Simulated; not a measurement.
**A Fermi-surface study of HfPd (space group Pm-3m, No. 221)**

Input

```yaml
crystal:
  lattice:
    - [3.30558441, 0.0, 0.0]
    - [0.0, 3.30558441, 0.0]
    - [0.0, 0.0, 3.30558441]
  atoms:
    - { symbol: Hf, position: [0.0, 0.0, 0.0] }
    - { symbol: Pd, position: [0.5, 0.5, 0.5] }
basis:
  ecutwfc: 420
kpoints:
  mp_grid: { grid: [12, 12, 12] }
hamiltonian:
  xc: pbe
scf:
  occupations: { method: gaussian, width: 0.05 }
output:
  forces: true
  eigenvalues: true
  eigenstates:
    nscf_kmesh: { grid: [34, 34, 34] }
    top_band: c6
    de_dk: true
    localisation: true
  stress: true
checkpoint:
  write: ck
  compress: false
  write_wavefunctions: false
  write_every: 100000
```

Launched as:

```sh
dft run input.yaml --threads 1 --pin off --max-ram 3072MiB --backend cpu --events-out ev --progress --plain --runs-dir out
```

Theory: DFT PBE, scalar-relativistic, plane waves, PAW; levels and slopes on a dense k mesh at the converged density. No spin polarisation. Mesh 34×34×34, interpolated with the band slopes. Cell and positions as given, without relaxation (residual pressure 4 GPa). The cell comes from a database of computed structures, not from a measurement.

## 1. The sheets

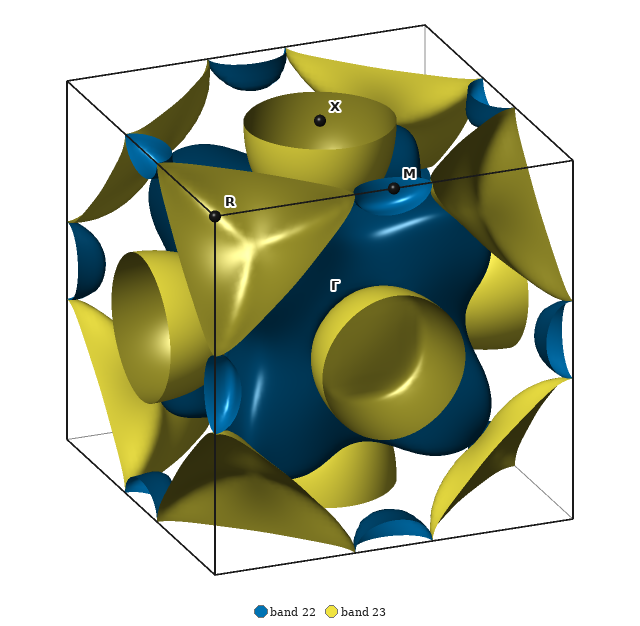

The figure shows the computed Fermi surface of this crystal. Each colour is one band. The brighter face of a sheet looks towards empty states.

Question: What does each sheet look like, and where are the electron and hole pockets?

Answer: Two bands cross the Fermi level; this is a three-dimensional metal.

Band 22: one hole pocket centred at Γ (26 % of the zone) and three hole pockets centred at M (each 0.36 % of the zone).
Band 23: one electron pocket centred at R (16 % of the zone) and three electron pockets centred at X (each 3.7 % of the zone).
A pocket cut by a face of the zone is counted once with the part on the opposite face.

## 2. Cuts and bands

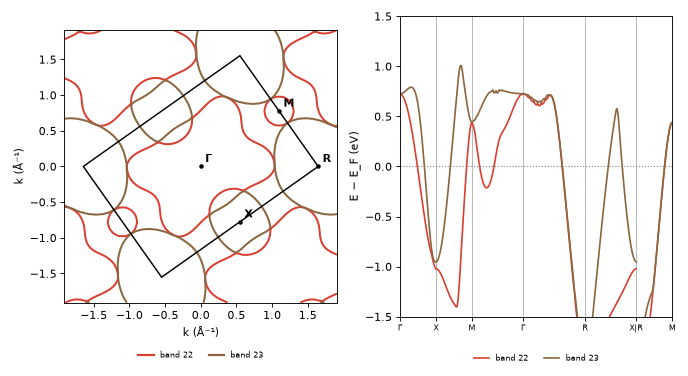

This crystal: cut through the Fermi surface in the plane through Γ, R and M, and the bands that cross the Fermi level.

Question: For each band, read its level at the labelled points (eV from the Fermi level).

Answer:
```csv
band,Γ,R,M,X
band 22,+0.72,below,+0.44,−1.02
band 23,+0.72,below,+0.44,−0.95
```

Negative values are filled states; "above" and "below" lie outside the plotted window.

## 3. Speeds

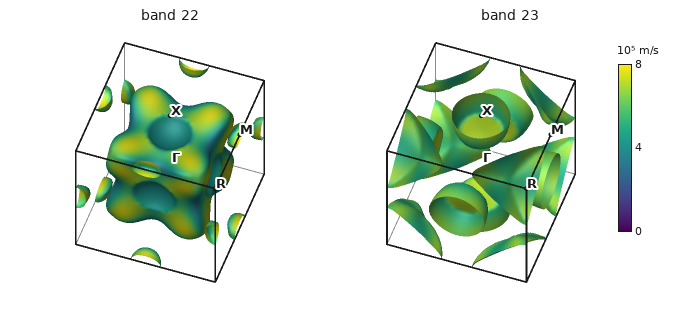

Fermi surface of this crystal, coloured by the Fermi speed.

Question: How fast are the electrons on each sheet?

Answer: Band 22: 3.8 to 7.7 × 10⁵ m/s over most of the sheet, 5.4 × 10⁵ m/s on average over states. Band 23: 5.1 to 7.2 × 10⁵ m/s over most of the sheet, 5.9 × 10⁵ m/s on average over states.

## 4. Weight on the atoms

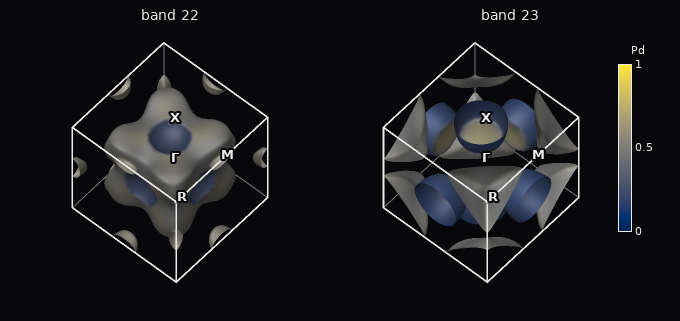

Fermi surface of this crystal, coloured by the weight of the states on Pd (Voronoi cells).

Question: On which elements do the states at the Fermi level lie?

Answer: Band 22: Hf (54 %) and Pd (46 %). Band 23: Hf (61 %) and Pd (39 %).

Spin-orbit coupling is left out; with Hf and Pd it can split, shift or remove sheets. Necks and pockets thinner than about two mesh steps aren't resolved, so separate pockets may in truth be joined.

Cost: 45 s on 1 thread of Arm Neoverse V2 (shared host), peak memory 0.73 GiB.
